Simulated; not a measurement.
Single-point calculation, with input and output: HfTe2

The run: single-point calculation of HfTe2 (slab, 6 atoms in the cell). Method and program: DFT PBE+D3(BJ), scalar-relativistic, plane waves, PAW, PAW set soft_1, no spin polarisation.

The structure derives from a Materials Project entry.

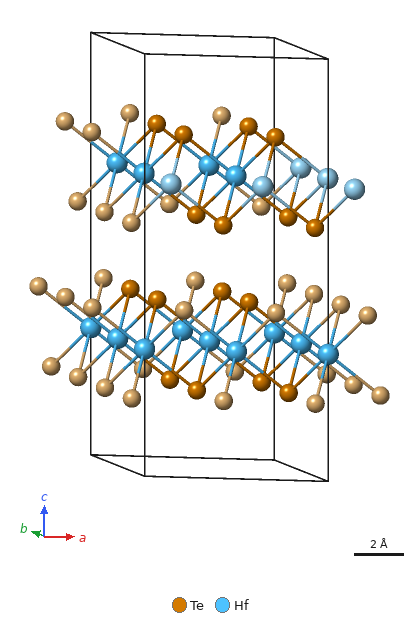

**Figure 1.** The structure as given in the input (ball-and-stick view of the 2 × 2 repeat of the cell, with the vacuum cut short, seen slightly off an axis; neighbours outside the cell are drawn fainter). An atom can appear more than once, as a periodic image.

### Input file
```yaml
crystal:
  lattice:
    - [3.9029809583, 0.0, 0.0]
    - [-1.9514904792, 3.3800806604, 0.0]
    - [0.0, 0.0, 24.6851090912]
  atoms:
    - { symbol: Te, position: [0.6666666667, 0.3333333333, 0.1822961358] }
    - { symbol: Hf, position: [0.0, 0.0, 0.2550637816] }
    - { symbol: Te, position: [0.3333333333, 0.6666666667, 0.3278314273] }
    - { symbol: Te, position: [0.8888888889, 0.1111111111, 0.4655662855] }
    - { symbol: Hf, position: [0.2222222222, -0.2222222222, 0.5383339312] }
    - { symbol: Te, position: [0.5555555556, 0.4444444444, 0.6111015769] }
basis:
  ecutwfc: 420
kpoints:
  mp_grid: { grid: [9, 9, 1] }
hamiltonian:
  xc: pbe
  pseudopotentials: { kind: paw, paw: { folder: soft_1 } }
  dispersion: d3bj
scf:
  occupations: { method: gaussian, width: 0.1 }
output:
  forces: true
  eigenvalues: true
  write_density: true
  write_potential: true
  elf: true
  volumetric_format: npy
efield:
  axis: 3
  dipole_correction: true
  ramp_width: 0.04
```

Launched with:
```bash
dft run input.yaml --threads 2 --pin off --max-ram 6144MiB --backend cpu --events-out ev --progress --plain --runs-dir out
```

### Log
```
Engine: dft, aarch64-unknown-linux-gnu
Pseudopotentials: kind: paw
Pseudopotential: Te, paw, valence charge 16, recommended cutoff 420 eV (normal), [file]
Pseudopotential: Hf, paw, valence charge 26, recommended cutoff 420 eV (normal), [file]
Functional definition: PBE
  parameter kappa = 0.804
  parameter beta = 0.06672455060314922
  exchange = pbe_x(kappa = kappa, mu = beta*pi^2/3)
  correlation = pbe_c(beta = beta)
Crystal: 6 atoms, lattice volume = 325.656 Å³
Basis set: ecut = 420 eV, 6455 PW (Γ), exchange–correlation on 54×54×360 points (8 copies of the dense FFT grid, shifted against one another)
Bands: 70, of which v1, the nominal top of the filled ones, is band 58 counted from 1 (57 counted from 0)
Symmetry: 2 space group operations
k-points: 25 of 81 (time reversal used)
Non-local potential: Te, projectors of the file, l = 0: 2, l = 1: 2, l = 2: 2, l = 3: 1
Non-local potential: Hf, projectors of the file, l = 0: 3, l = 1: 2, l = 2: 2, l = 3: 3
PAW form: soft (Blöchl's): semilocal exchange-correlation on the pseudo side does not see the compensation charge
PAW one-centre angular grid: Te, 590 points (default); XC on 64 Gauss nodes
PAW one-centre angular grid: Hf, 590 points (default); XC on 64 Gauss nodes
Initial density: superposition of atomic densities (neutral atoms: chi_scale 0, normalization atom)
Initial wavefunctions: pseudopotential atomic-orbital guess
Functional: x = pbe(κ = 0.804, μ = 0.2195149727645171), c = pbe(β = 0.06672455060314922)
iter 1 solved again at ethr=1.79e-3 eV; its pass at ethr=3.10e-3 eV (dr2=2.08e0 eV) is discarded
SCF iter   1: F=—  HF=-59372.141718 eV  |F-HF|=—  |Δ(HF+E_count)|=         —  Δρ=2.13e-2  dr2=2.07e0  ethr=1.79e-3  p=-0.000 e·Å  D=-2.92e-8 V/Å  ΔV_dip=0.00 eV  dr2_dipole=8.56e-11  V_vac-E_F(+/−)=5.58/5.58 eV  ⟨swp⟩=1.4  Hψ=8971  notcnv=0
efield: sawtooth ramp at fractional position 0.8767 (placed from the atoms, in the widest stretch of the axis that holds none; the zero of the levels goes with the place), width 0.0400; the density the first Hamiltonian is built on has a dipole p = -0.000 e·Å; the dipole correction subtracts the counter field D = -2.92e-8 V/Å, which shifts the + side's vacuum level by +0.00 eV against the − side's; the planar-averaged density in the ramp window peaks in size at 2.5e-6 e/Å³
preconditioner: auto → LDOS  [metal: Δε(μ)=0.068 eV  Ē_g=11.163 eV  σ=0.100 eV  W_gap=0.37  n_scr=84 (ndim 8)  ℏωp=15.9 eV  f_vac=0.438  D(μ)=1.12/eV (n_scr^D=6)  β→1.0]
SCF iter   2: F=—  HF=-59372.160018 eV  |F-HF|=—  |Δ(HF+E_count)|=   1.83e-2  Δρ=1.55e-2  dr2=1.32e0  ethr=1.79e-3  p=-0.000 e·Å  D=-5.49e-5 V/Å  ΔV_dip=0.00 eV  dr2_dipole=2.54e-5  V_vac-E_F(+/−)=4.14/4.14 eV  ⟨swp⟩=3.9  Hψ=5071  notcnv=0  defer=95
SCF iter   3: F=—  HF=-59371.707733 eV  |F-HF|=—  |Δ(HF+E_count)|=   4.52e-1  Δρ=4.45e-3  dr2=8.58e-2  ethr=1.13e-3  p=0.000 e·Å  D=9.58e-5 V/Å  ΔV_dip=-0.00 eV  dr2_dipole=1.47e-7  V_vac-E_F(+/−)=4.85/4.86 eV  ⟨swp⟩=3.1  Hψ=3511  notcnv=0  defer=129
SCF iter   4: F=—  HF=-59371.670026 eV  |F-HF|=—  |Δ(HF+E_count)|=   3.77e-2  Δρ=1.58e-3  dr2=1.17e-2  ethr=7.40e-5  p=-0.000 e·Å  D=-1.07e-5 V/Å  ΔV_dip=0.00 eV  dr2_dipole=1.31e-7  V_vac-E_F(+/−)=4.82/4.82 eV  ⟨swp⟩=2.0  Hψ=3291  notcnv=0  defer=144
SCF iter   5: F=—  HF=-59371.666978 eV  |F-HF|=—  |Δ(HF+E_count)|=   3.05e-3  Δρ=4.14e-4  dr2=5.65e-4  ethr=1.01e-5  p=-0.000 e·Å  D=-3.78e-6 V/Å  ΔV_dip=0.00 eV  dr2_dipole=4.01e-8  V_vac-E_F(+/−)=4.75/4.75 eV  ⟨swp⟩=2.2  Hψ=2835  notcnv=0  defer=144
SCF iter   6: F=—  HF=-59371.667186 eV  |F-HF|=—  |Δ(HF+E_count)|=   2.08e-4  Δρ=1.22e-4  dr2=3.12e-5  ethr=4.87e-7  p=-0.000 e·Å  D=-6.87e-7 V/Å  ΔV_dip=0.00 eV  dr2_dipole=1.10e-9  V_vac-E_F(+/−)=4.76/4.76 eV  ⟨swp⟩=2.2  Hψ=2094  notcnv=0  defer=144
SCF iter   7: F=—  HF=-59371.667244 eV  |F-HF|=—  |Δ(HF+E_count)|=   5.81e-5  Δρ=3.98e-5  dr2=2.38e-6  ethr=2.69e-8  p=-0.000 e·Å  D=-5.56e-7 V/Å  ΔV_dip=0.00 eV  dr2_dipole=7.02e-10  V_vac-E_F(+/−)=4.76/4.76 eV  ⟨swp⟩=2.2  Hψ=2811  notcnv=0  defer=144
SCF iter   8: F=—  HF=-59371.667249 eV  |F-HF|=—  |Δ(HF+E_count)|=   5.47e-6  Δρ=6.44e-6  dr2=1.32e-7  ethr=2.05e-9  p=-0.000 e·Å  D=-7.10e-7 V/Å  ΔV_dip=0.00 eV  dr2_dipole=2.62e-10  V_vac-E_F(+/−)=4.76/4.76 eV  ⟨swp⟩=2.0  Hψ=2416  notcnv=0  defer=144
SCF iter   9: F=-59371.667250 eV  HF=-59371.667250 eV  |F-HF|=1.20e-8  |Δ(HF+E_count)|=   1.12e-7  Δρ=1.58e-6  dr2=7.49e-9  ethr=8.62e-11  p=0.000 e·Å  D=5.43e-7 V/Å  ΔV_dip=-0.00 eV  dr2_dipole=3.67e-10  V_vac-E_F(+/−)=4.76/4.76 eV  ⟨swp⟩=19.0  Hψ=15749  notcnv=0
SCF 1 converged in 9 iterations: F = -59371.667250 eV  dr2 = 7.49e-9
  greatest PAW one-centre occupation: 0.998 electrons in one spin orbital (limit 2), on the Hf atom at site 4 (counted from 0), in its partial waves of l = 0
WARN: The input density's exchange-correlation potential varies sharply where the density is thin. Do not read a vacuum level from v_tot or v_xc, or from such a field of the output density. On a cell that repeats whose density bears no net charge and no dipole along the vacuum's axis use v_es (v_loc + v_h of the components); under efield.dipole_correction with no amplitude use v_es + v_field, which holds any external_charges[].barrier, or the levels of the report's work_function block, which leave it out; under a non-zero efield.amplitude the vacuum is tilted and has no level; on a cell that repeats and bears such a dipole with no correction it is tilted too, and efield.dipole_correction with no amplitude gives each side of its ramp a level where efield: is served; in a cell that repeats whose density bears a net charge (total_charge, or a fill off its count) it is curved and has none; of a slab under crystal.periodic whose density bears no net charge use v_es, which has a level on each side, short of where the two are joined; of another it falls or rises all the way out and has none; of a slab beside external_charges read slab_vacuum_level instead, which it has where they leave it neutral. The grid or the basis barely resolves most such structure, and the values can differ between equally converged runs; as a rule a tighter scf.convergence.dr2_threshold does not remove it. Where the density itself ripples (under the LDA too) a higher basis.ecutwfc lessens it. The files hold the spikes' plane waves up to the density's cutoff. Files: v_tot and the like, and their columns of v_z.tsv (output.write_potential); v_xc and the like, and their columns of v_comp_z.tsv (output.write_potential_components); where files of the output density stand in their place, no point of their own thin density is over the threshold below, and this is of outcome.potential() and, of a run that writes arrays (npy), the arrays of these names. Measured: with its Gaussian average of σ = 0.25 Å subtracted twice, the exchange-correlation potential is over 0.1 eV at 3 of the grid points where the equally averaged density (valence and model cores) is under 1e-3 e/Å³, and 0.104 eV at the most among them, at an averaged density of 4.5e-8 e/Å³. See output.write_potential in the manual, Limitations
SCF converged after 9 iterations
Free energy (F): -59371.667250 eV
Harris-Foulkes:  -59371.667250 eV  (|F-HF|=1.20e-8)
Internal energy: -59371.654131 eV  (E = F + TS)
E sigma→0 (E₀):  -59371.660690 eV
Entropy (-TS):   -0.013118 eV (-2.186 meV/atom)
Fermi energy:    3.874332 eV
Dipole field:    D = 0.000021 V/Å  (p = 0.000037 e·Å, saw-weighted, corrected)
Work function:   Φ+ = 4.7578 eV   Φ− = 4.7584 eV
Levels:          The Fermi level and band energies are counted from a zero that moves with the ramp; work functions are not
--- Per-component energies (eV) ---
  E_band       = -2136.687835
  E_kinetic    = 1500.452187
  E_local      = -108248.562852  (includes V_loc(G=0)·N_el)
  E_nonlocal   = 386.184965
  E_hartree    = 53423.784811
  E_xc         = -1019.959595
  E_vxc        = -913.655162  (∫ρ·V_xc dr)
  E_paw        = -34083.840446  (= ΣΔE_a)
  E_vpaw       = -1708.668507  (= ΣTr[D̂ρ^β])
  E_aug_tail   = 0.000524  (compensation charges beyond the density's cutoff)
  E_efield     = 0.000000  (sawtooth field / dipole correction)
  E_vefield    = 0.000000  (∫n·V_field dr)
  E_ewald      = 28672.462875
  E_disp       = -2.176599  (pairwise vdW)
  E_smearing   = -0.013118  (= −TS)
  E_closure    = 0.000000  (closes the sum)
  Σ components = -59371.667250   (vs F -59371.667250, Δ=0.00e0)
--- Forces (eV/Å), atoms counted from 1 ---
  atom   1  Te    -0.00822521     0.00474883     0.01558511
  atom   2  Hf     0.01756603    -0.01014175     0.05642018
  atom   3  Te    -0.00835965     0.00482645    -0.01299343
  atom   4  Te     0.00835932    -0.00482626     0.01297690
  atom   5  Hf    -0.01756612     0.01014181    -0.05642086
  atom   6  Te     0.00822562    -0.00474906    -0.01556448
  max |Σ_I F_I| component: 3.42e-6 eV/Å
--- Band table (eV; the first three rows and the last of 25) ---
  k-point 0: bands = ["-58.9332", "-58.9331", "-32.4888", "-32.4886", "-32.4884", "-32.4883", "-32.4717", "-32.4699", "-32.4696", "-32.4696", "-32.4628", "-32.4616", "-32.4415", "-32.4415", "-32.4414", "-32.4414", "-32.4194", "-32.4194", "-32.4191", "-32.4191", "-32.4076", "-32.4076", "-27.5198", "-27.5197", "-27.5131", "-27.5131", "-27.5127", "-27.5126", "-8.9018", "-8.9013", "-8.8763", "-8.8762", "-8.8762", "-8.8756", "-8.8616", "-8.8614", "-8.8612", "-8.8610", "-8.8569", "-8.8567", "-8.8560", "-8.8558", "-8.2213", "-8.0780", "-7.2472", "-7.0439", "-1.0507", "-0.4245", "1.8949", "1.9634", "1.9860", "1.9955", "2.0139", "2.9913", "4.3030", "4.3812", "4.4144", "4.4816", "4.7642", "4.9164", "4.9168", "4.9194", "4.9199", "5.1186", "7.8364", "7.9695", "8.0567", "8.1006", "8.1440", "8.2260"]
  k-point 1: bands = ["-58.9330", "-58.9329", "-32.4886", "-32.4886", "-32.4881", "-32.4879", "-32.4718", "-32.4702", "-32.4696", "-32.4695", "-32.4624", "-32.4613", "-32.4415", "-32.4415", "-32.4408", "-32.4408", "-32.4196", "-32.4196", "-32.4191", "-32.4191", "-32.4072", "-32.4072", "-27.5230", "-27.5229", "-27.5169", "-27.5169", "-27.5148", "-27.5147", "-8.9000", "-8.8995", "-8.8776", "-8.8774", "-8.8745", "-8.8739", "-8.8630", "-8.8627", "-8.8609", "-8.8608", "-8.8588", "-8.8585", "-8.8565", "-8.8563", "-8.0858", "-7.9435", "-7.1907", "-6.9989", "-0.8898", "-0.2830", "1.2633", "1.5517", "2.0162", "2.0300", "2.4708", "3.0206", "3.1862", "3.2698", "3.8029", "3.8381", "4.7149", "4.8543", "5.3756", "5.4787", "5.4960", "5.7154", "7.3938", "7.4972", "7.9470", "8.0211", "8.2039", "8.4234"]
  k-point 2: bands = ["-58.9324", "-58.9323", "-32.4888", "-32.4886", "-32.4869", "-32.4867", "-32.4720", "-32.4708", "-32.4695", "-32.4692", "-32.4613", "-32.4605", "-32.4416", "-32.4416", "-32.4393", "-32.4393", "-32.4201", "-32.4201", "-32.4191", "-32.4191", "-32.4063", "-32.4063", "-27.5479", "-27.5479", "-27.5207", "-27.5207", "-27.5091", "-27.5090", "-8.8959", "-8.8956", "-8.8808", "-8.8806", "-8.8718", "-8.8713", "-8.8652", "-8.8648", "-8.8616", "-8.8614", "-8.8603", "-8.8602", "-8.8559", "-8.8557", "-7.7144", "-7.5769", "-7.0356", "-6.8786", "-0.4607", "0.0235", "0.6369", "0.9122", "1.5203", "1.6137", "2.0334", "2.0601", "2.6380", "2.9973", "3.2332", "3.2769", "4.3401", "4.4876", "5.7391", "5.9898", "6.0206", "6.1431", "7.1456", "7.4916", "7.8835", "7.9865", "8.7792", "8.9814"]
  k-point 24: bands = ["-58.9313", "-58.9312", "-32.4898", "-32.4892", "-32.4853", "-32.4845", "-32.4717", "-32.4711", "-32.4700", "-32.4687", "-32.4597", "-32.4582", "-32.4418", "-32.4418", "-32.4365", "-32.4365", "-32.4210", "-32.4210", "-32.4191", "-32.4191", "-32.4045", "-32.4045", "-27.5949", "-27.5948", "-27.5303", "-27.5302", "-27.4954", "-27.4953", "-8.8898", "-8.8896", "-8.8867", "-8.8865", "-8.8766", "-8.8760", "-8.8647", "-8.8645", "-8.8603", "-8.8601", "-8.8564", "-8.8562", "-8.8532", "-8.8530", "-6.9414", "-6.7857", "-6.6099", "-6.4952", "-1.1335", "-1.0023", "0.0725", "0.1635", "0.8682", "1.4028", "1.7352", "1.8311", "1.9320", "2.3140", "2.8782", "3.0377", "3.8486", "3.8894", "6.4990", "6.5088", "6.6287", "6.6950", "6.9790", "7.7135", "8.0711", "8.3313", "8.4364", "8.5133"]
```

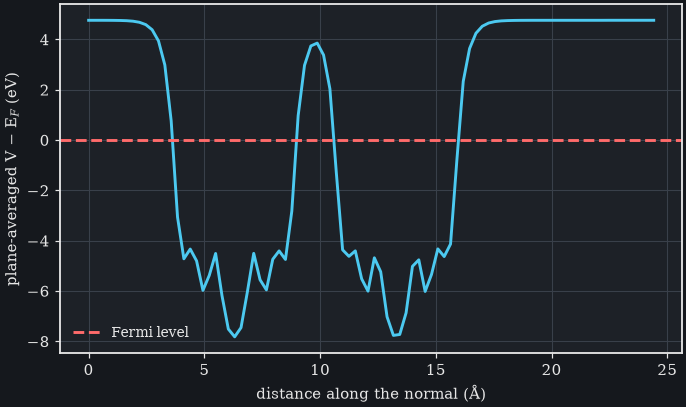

**Figure 2.** Plane average of the electrostatic potential energy of an electron across the cell, from the Fermi level. The vacuum level lies 4.76 eV above the Fermi level.

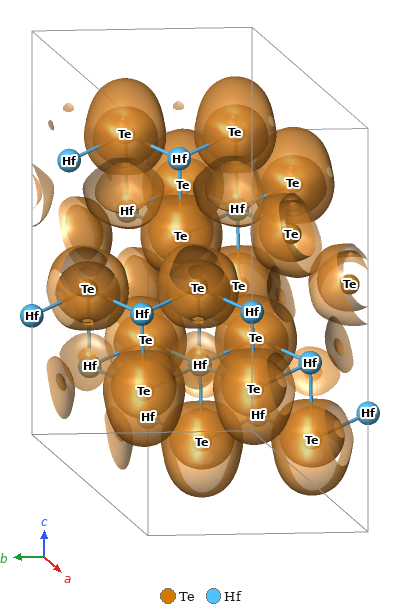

**Figure 3.** Isosurface of the electron localisation function at 0.6 (orange), seen at an oblique angle. Core shells and regions of very low density are left out. Sticks mark near contacts. Along the contacts the grid gives the following. Hf–Te (2.88 Å): the ELF is about 0.55 at the midpoint (no shared pair; the contact is polar). In a PAW calculation such maps are meaningful between the atoms, not at the nuclei.

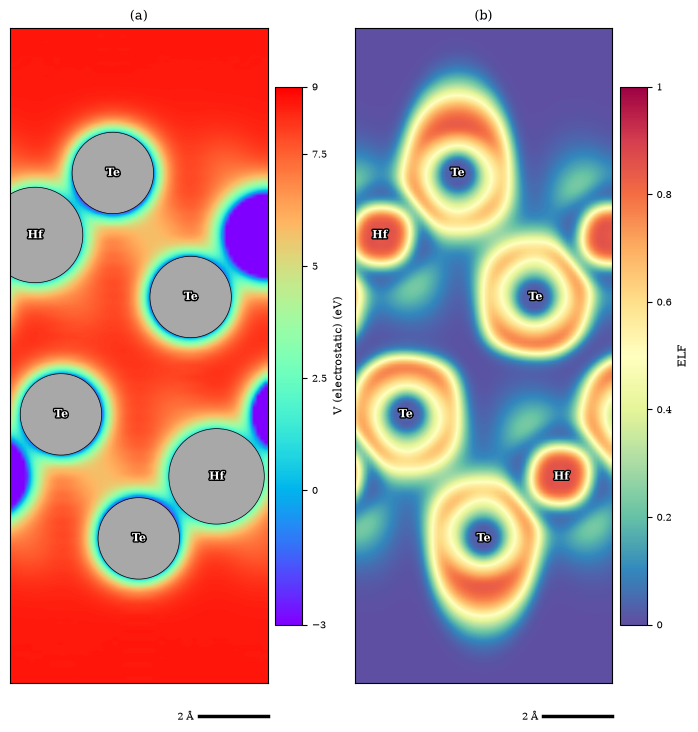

**Figure 4.** (a) electrostatic potential energy of an electron; (b) electron localisation function on the (110) plane of the calculation cell, a cut from vacuum to vacuum. Grey discs, where drawn, cover atomic cores. Atoms in the plane: Te and Hf. Hf–Te (2.88 Å): the ELF is about 0.55 at the midpoint; a polar contact without a shared pair, in a metal. The strong features right at Hf lie inside the PAW spheres (semicore, d or f shells) and say nothing about bonding.

### Key numbers

```tsv
quantity	value
outcome	converged
electrons treated	116
free energy	−59371.6672 eV
work function, top face	4.76 eV
work function, bottom face	4.76 eV
Fermi energy	3.874 eV
gap on the k-point mesh	none (metallic)
work function (upper face)	4.76 eV
largest force (length of the vector)	0.060 eV/Å
hardware	2 threads of Arm Neoverse N1, 98 GiB of memory available, shared host
wall time	78 s (CPU time 2.6 min)
peak memory	0.81 GiB
```

### Remarks

Warnings of the run: the exchange-correlation potential is rough where the density is thin. Spin–orbit coupling is left out, which matters for Hf.
